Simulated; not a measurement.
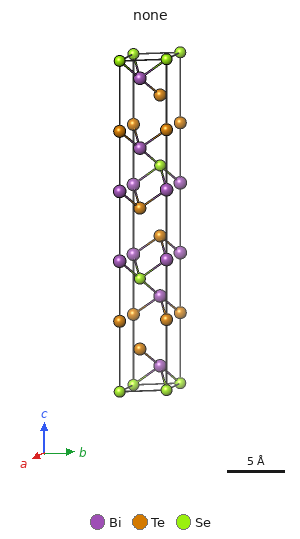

Crystalline Bi$_{2}$Te$_{2}$Se (set up in R-3m), relaxed (cell and atoms) with several dispersion corrections. The picture shows the result with none. A ball-and-stick model of the conventional cell (3 times the calculation's cell), seen slightly off an axis. Lengths and directions refer to the drawn axes.

Computed with an electronic-structure code: PBEsol, built-in PAW. Set-up: plane-wave cutoff 420 eV; k-point mesh 7 × 7 × 7; occupations fermi-dirac; smearing width 0.05 eV; no spin polarisation; cell and atoms relaxed; force threshold 0.01 eV/Å.

```csv
dispersion correction,volume (Å³/atom),a (Å),c (Å)
none,31.669,4.290,29.806
D4,30.594,4.255,29.271
D3(BJ),29.994,4.231,29.014
D3(BJ)-ATM,?,?,?
```

Fill in the missing row.

With D3(BJ)-ATM the volume falls between D3(BJ) (29.994) and D4 (30.594). The calculation gives 30.147 Å³/atom (a = 4.238 Å, c = 29.071 Å). In order of volume: D3(BJ) < D3(BJ)-ATM < D4 < none; the spread is 5.6 %.

Limits of the set-up: without a dispersion correction the spacing of layers or molecules that only dispersion holds together is unreliable.

Time and hardware: 4 timed runs behind this (inputs of 5 atoms) took 86 s to 1.9 min of wall time each, on 2 threads of Arm Neoverse V2. For example: PBEsol cell relaxation, 86 s; PBEsol+D3(BJ) cell relaxation, 1.9 min. The times give a sense of scale, and aren't a controlled comparison. The hosts were shared with other jobs. The program was a development build.
